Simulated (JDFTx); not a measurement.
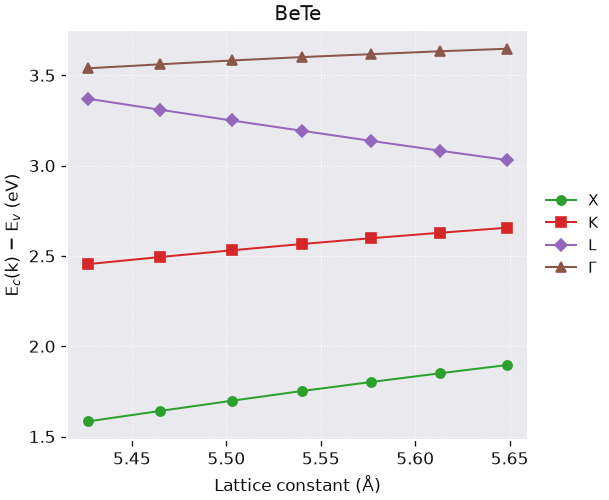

Lowest conduction level at each named k point, counted from the valence-band top at Γ.

System: zincblende BeTe, space group F-43m (No. 216), 2 atoms in the primitive cell. The cell is scaled uniformly. Method: PBEsol, PseudoDojo-SR-PBEsol-0.4.1-standard with smoothed tails, no spin polarisation, no spin-orbit coupling, 8×8×8 k mesh, 1197 eV cutoff, Fermi-Dirac smearing of 0.05 eV (JDFTx 1.7.0 (patched build)).

> How does each level move from a = 5.427 Å to a = 5.649 Å?

X rises by 0.32 eV, K rises by 0.20 eV, L falls by 0.34 eV and Γ rises by 0.11 eV.

> Which of these conduction levels is lowest, and does that change?

The lowest is the one at X, over the whole range, so among these points the gap stays indirect.

> What are the deformation potentials dE/d ln V?

Straight lines against ln V have slopes of +2.6 eV at X, +1.7 eV at K, −2.8 eV at L and +0.9 eV at Γ.

The values:
```
       cell  X (eV)  K (eV)  L (eV)  Γ (eV)  pressure (GPa)
a = 5.427 Å    1.58    2.46    3.37    3.54             7.3
a = 5.465 Å    1.64    2.49    3.31    3.56             5.5
a = 5.503 Å    1.70    2.53    3.25    3.58             3.9
a = 5.540 Å    1.75    2.57    3.19    3.60             2.4
a = 5.577 Å    1.80    2.60    3.14    3.62             1.1
a = 5.613 Å    1.85    2.63    3.08    3.63            −0.1
a = 5.649 Å    1.90    2.66    3.03    3.65            −1.2
```

Spin-orbit coupling is left out, which matters for Te. LDA, GGA and most meta-GGA functionals understate gaps. The lowest empty level at Γ is threefold here, not the s-like one.

Wall times with 2 atoms in the input: PBEsol equation of state (6 runs), 80 to 83 s each on one thread of Arm Neoverse V2; PBEsol single point, 1.8 min on one thread of Arm Neoverse V1. Launch command: `jdftx -c 1 -i BeTe.in -o BeTe.out`. This isn't a like-for-like benchmark. The hosts were shared with other jobs, which can slow a run.
